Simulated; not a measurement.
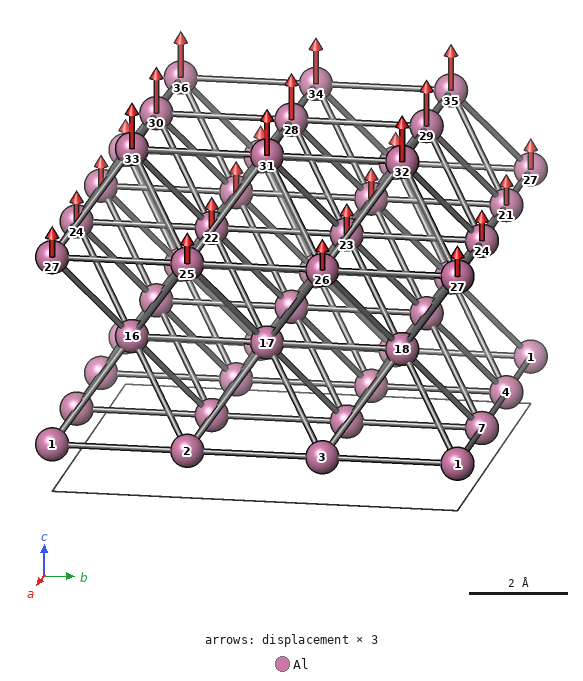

This is a constrained relaxation of a slab of composition Al (cut from the Fm-3m phase). The starting structure is drawn; red arrows show the displacements, 3 times their true length.

A ball-and-stick model of the cell of the calculation, outlined in the plane, without the vacuum (origin shifted), seen slightly off an axis.

Case: clean slab, lower planes held. The slab is the (1 0 0) face of Al. 18 atoms are held fixed.

Theory: DFT PBE+D3(BJ), scalar-relativistic, plane waves, PAW. Set-up: plane-wave cutoff 420 eV; k-point mesh 3 × 3 × 1; occupations gaussian; smearing width 0.1 eV; no spin polarisation; dipole correction; atoms relaxed in a fixed cell; force threshold 0.03 eV/Å; at most 70 steps.

Describe the change and its energy.

The largest moves, 0.33 Å, are those of Al atoms. The cell stays as it was. Among the contacts that change: Al–Al 2.816 → 2.978 Å, Al–Al 2.816 → 2.895 Å. The energy falls by 0.557 eV per cell of the calculation in 4 geometry steps. Largest force component left free by the constraints: 0.18 eV/Å at the start, 0.0066 eV/Å at the end.

Timing: a run of the PBE+D3(BJ) relaxation behind this (36 atoms in its input) took 46 s of wall time on 4 threads of Intel Xeon Platinum 8488C (Sapphire Rapids), with a peak memory of 2.2 GiB. The host was shared with other jobs. The program was a development build.
